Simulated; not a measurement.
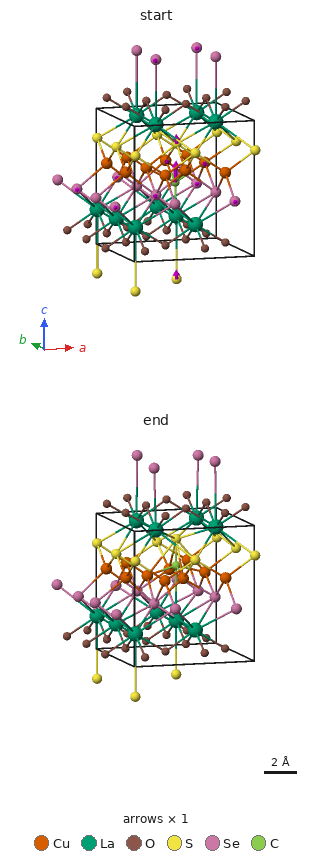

The structure of a defect cell of composition La8Cu8CSe4S4O8 before (top) and after (bottom) a relaxation, at one scale. The purple arrows give the displacements, at their true length.

The picture is a ball-and-stick view of the cell of the calculation (origin shifted), seen slightly off an axis.

The calculation used an electronic-structure code, DFT PBE+U, scalar-relativistic, plane waves, PAW. Set-up: plane-wave cutoff 420 eV; k-point mesh 2 × 2 × 2; occupations gaussian; smearing width 0.02 eV; mesh shifted by (0.5, 0.5, 0.5); U Cu 4.0 eV; no spin polarisation; atoms relaxed in a fixed cell; force threshold 0.03 eV/Å; at most 40 steps.

**Describe what moved and what it gained.**

Over 13 geometry steps the energy falls by 3.204 eV per cell of the calculation. The largest force component goes from 4.3 to 0.013 eV/Å. The largest move is that of the C atom, 1.42 Å along +c. Largest moves by element: C 1.42 Å, S 0.64 Å, Cu 0.35 Å, Se 0.30 Å, La 0.09 Å, O 0.07 Å. The cell stays as it was. Near-neighbour distances that change, for instance: C–La 2.184 → 3.570 Å, C–S 2.506 → 1.726 Å, Cu–S 2.338 → 3.025 Å, La–S 4.114 → 3.505 Å. New bonds form: C–S (2.51 → 1.73 Å). Bond angles that change, for instance: S–Cu–C 176.5° → 128.0°, S–Cu–C 174.8° → 128.0°, S–Cu–C 171.5° → 128.1°.

Limits of the set-up: the periodic images lie only 8.1 Å apart, so the values are limited by the cell's size.

Run time: the PBE+U relaxation behind this (33 atoms in its input) took 6.9 min on 8 threads of Intel Xeon at 2.5 GHz (Skylake/Cascade Lake), with a peak memory of 3 GiB. The command was `dft run input.yaml --threads 8 --pin off --max-ram 14336MiB --backend cpu --events-out ev --progress --plain --runs-dir out`. The host was shared, and the program was a development build.
